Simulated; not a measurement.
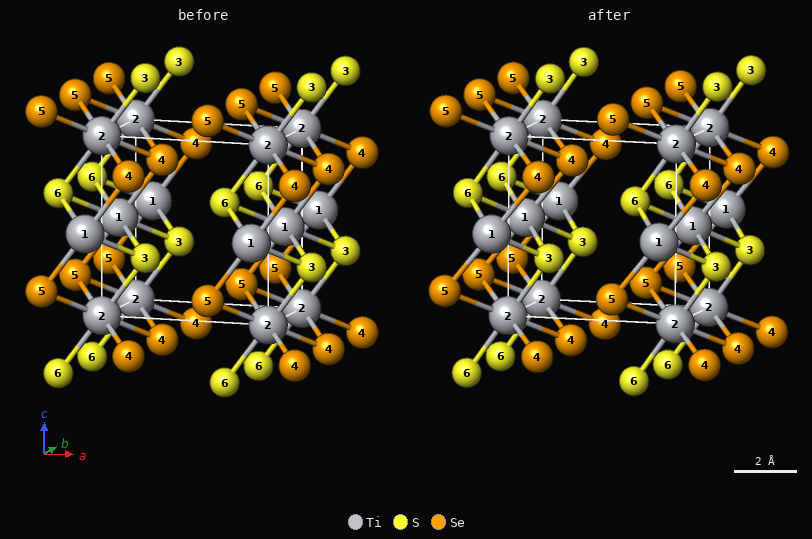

The structure of solid TiSeS (set up in P2/m) before (left) and after (right) a relaxation, at one scale.

Style: ball-and-stick. Shown: the cell of the calculation, reduced to other axes, slightly off an axis. Lengths and directions refer to the drawn axes.

Case: 2 of 4 S sites taken by Se, cell and atoms relaxed.

Level of theory: DFT PBE+D3(BJ), scalar-relativistic, plane waves, PAW.

The input:
```yaml
crystal:
  lattice:
    - [-3.420173161, 0.0, 0.0]
    - [0.0, 0.0, 5.6985352593]
    - [0.0, 5.9239136856, 0.0]
  atoms:
    - { symbol: Ti, position: [0.5, 0.0, 0.5] }
    - { symbol: Ti, position: [0.0, 0.0, 0.0] }
    - { symbol: S, position: [0.0, 0.2616986136, 0.3333333333] }
    - { symbol: Se, position: [0.5, 0.2616986136, 0.8333333333] }
    - { symbol: Se, position: [0.5, 0.7383013864, 0.1666666667] }
    - { symbol: S, position: [0.0, 0.7383013864, 0.6666666667] }
basis:
  ecutwfc: 420
kpoints:
  mp_grid: { grid: [10, 6, 6] }
hamiltonian:
  xc: pbe
  dispersion: d3bj
scf:
  occupations: { method: gaussian, width: 0.1 }
output:
  forces: true
  stress: true
  eigenvalues: true
relax:
  adjacent_minimum: "off"
  f_tol: 0.015
  max_steps: 60
  cell: { stress_tol: 0.15 }
```

Run as
```bash
dft run input.yaml --threads 1 --pin off --max-ram 2560MiB --backend cpu --events-out ev --progress --plain --runs-dir out
```

Q: Describe what moved and what it gained.

A: The energy falls by 29.9 meV per atom in 3 accepted moves (4 points after the start). Largest force component: 0.96 eV/Å at the start, 0.012 eV/Å at the end. The pressure goes from 0.25 to 0.00 GPa. At 1 point the geometry stayed and the basis and grid were re-selected for the new cell (energy shift of less than 0.05 meV per atom at most each time). The largest moves relative to the cell, 0.11 Å, are those of S3 and S6. S3 goes roughly along [−3 0 −1]. Largest moves by element: S 0.11 Å, Se 0.09 Å. Ti stays in place. The volume changes by +0.3 %, with a 5.699 → 5.732 Å (+0.6 %), b 3.420 → 3.410 Å (−0.3 %), c 5.924 → 5.921 Å (0.0 %), β 90.0° → 89.2°. Among the contacts that change: Ti2–S3 2.475 → 2.414 Å, Ti1–Se4 2.475 → 2.535 Å, Ti1–S3 2.475 → 2.416 Å. Bond angles that change, for instance: Se4–Ti2–Se5 92.6° → 95.4°, Se4–Ti2–Se4 87.4° → 84.6°, Ti1–Se4–Ti2 87.4° → 84.8°. The space group stays P2/m (No. 10). The run took 2.8 min on 1 thread of Arm Neoverse V2, with other jobs on the host, peak memory 0.74 GiB.
